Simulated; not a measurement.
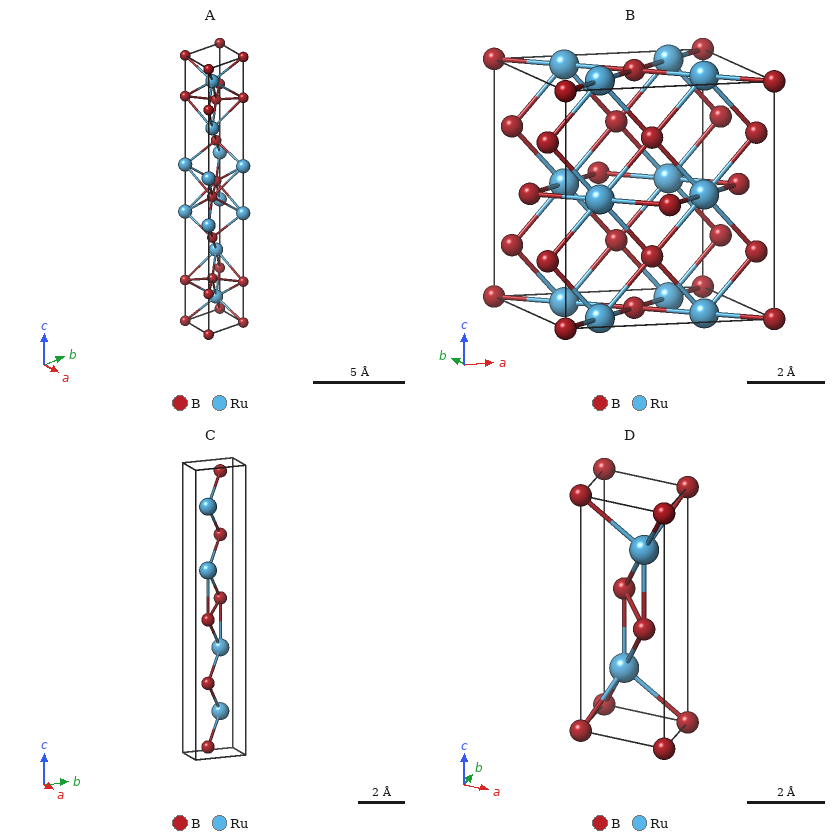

Four structures of B3Ru2, each relaxed to rest (conventional cells in solid outline, small ones repeated, each panel with its own scale). Method: DFT PBE, scalar-relativistic, plane waves, PAW, without spin polarisation.

### Give the type and space group of each panel.

A: 15 atoms a cell on a rhombohedral (trigonal R) lattice, R-3m; B: 20 atoms a cell on a face-centred orthorhombic lattice, Fmmm; C: 10 atoms a cell on a primitive hexagonal lattice, P6_3/mmc; D: 5 atoms a cell on a primitive hexagonal lattice, P-3m1.

### Which of these is lowest in energy, and how far above it do the others lie?

C, then D (+219 meV/atom), A (+322 meV/atom) and B (+683 meV/atom), energies at zero smearing.

### Collect the results in a table.

| panel | structure | E − E(lowest) (meV/atom) | volume (Å³/atom) | gap (eV) |
| --- | --- | --- | --- | --- |
| C | P6_3/mmc | 0 | 9.5 | metal |
| D | P-3m1 | 219 | 9.6 | metal |
| A | R-3m | 322 | 9.3 | metal |
| B | Fmmm | 683 | 11.1 | metal |

Some of these may be structure types tried for this composition rather than known phases, and the most stable form need not be among them. Gaps are taken on the k-mesh, the band path or extra points of each run.

Timing: 4 timed runs behind this (PBE cell relaxation; inputs of 5 to 10 atoms) needed 34 to 60 s of wall time each, on one thread of various Arm Neoverse and Intel Xeon processors. Launch command: `dft run input.yaml --threads 1 --pin off --max-ram 2560MiB --backend cpu --events-out ev --progress --plain --runs-dir out`. The hosts were shared with other jobs. The program was a development build.
